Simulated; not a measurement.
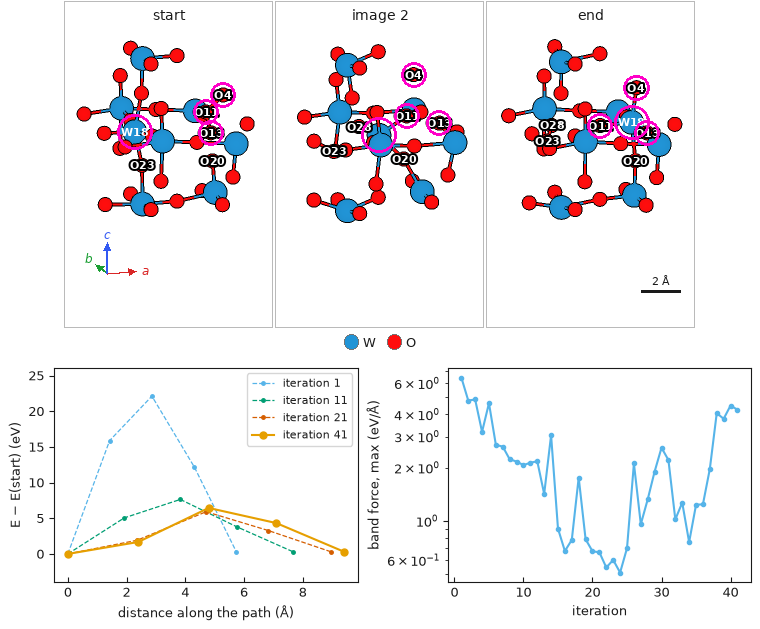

NEB run on WO3 with a W vacancy (31 atoms in the cell). Images are numbered from 0 (start) to 4 (end). The plot follows the band through its iterations. Style: ball-and-stick. Shown: the atoms within 5.0 Å of the middle of the path, slightly off an axis. The atoms that move most are ringed. Bonds to atoms that aren't drawn are left out.

Method: DFT LDA, scalar-relativistic, plane waves, PAW. Set-up: plane-wave cutoff 420 eV; k-point mesh 2 × 2 × 2; Gaussian smearing 0.05 eV; 3 movable images; climbing image; force threshold 0.03 eV/Å; iteration limit 43; starting path by image-dependent pair potential.

Question: How did the profile develop, and is the result final?

Answer: The result isn't final. The run hit its time limit after 41 iterations, unconverged. The largest component of the band force went from 6.5 to 4.3 eV/Å. The barrier read from it is provisional: over the last two iterations the highest image moved from 5.83 eV to 6.44 eV. The first iteration put the highest image at 22.11 eV. The highest point, image 2, lies 6.44 eV above the start and 6.13 eV above the end; the end is at +0.31 eV relative to the start.

Limits of the set-up: the periodic images lie only 7.7 Å apart, so the values are limited by the cell's size.

PAW datasets: the set soft_1.

Run time: the LDA path search behind this (31 atoms in its input) was stopped at its time limit after 53 min of wall time on 4 threads of Intel Xeon Platinum 8259CL (Skylake/Cascade Lake), with a peak memory of 2.7 GiB. Launch command: `dft run input.yaml --threads 4 --pin off --max-ram 10240MiB --backend cpu --events-out ev --progress --plain --runs-dir out`. The host was shared with other jobs. The program was a development build.
